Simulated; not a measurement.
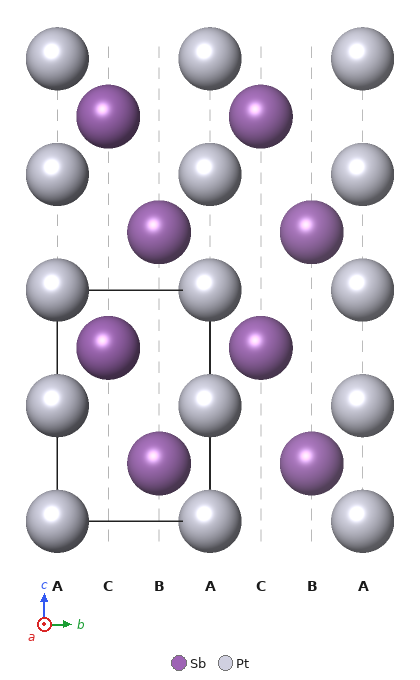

The picture looks along a close-packed row of the hexagonal mesh; c points upwards. The dashed lines mark the three columns A (0, 0), B (1/3, 2/3) and C (2/3, 1/3). The sequence starts with the first layer at or above the cell's origin.

The compound is SbPt, taken as a calculation's input that goes back to an entry of the Crystallography Open Database (an earlier step may have relaxed or displaced it).

**Give the sequence of layers in one repeat, with element and column.**

Pt(A) – Sb(B) – Pt(A) – Sb(C) (four layers in 5.55 Å).

**How are the Sb layers alone stacked?**

Sb layers alone: BC, the hexagonal close-packed type.

**Which positions between or in the Sb layers do the other atoms fill?**

Pt: two octahedral sites in each hexagonal cell.

Time and hardware: the PBE single point behind this (4 atoms in its input) took 65 s on one thread of Intel Xeon Platinum 8488C (Sapphire Rapids). The host was shared, and the program was a development build.
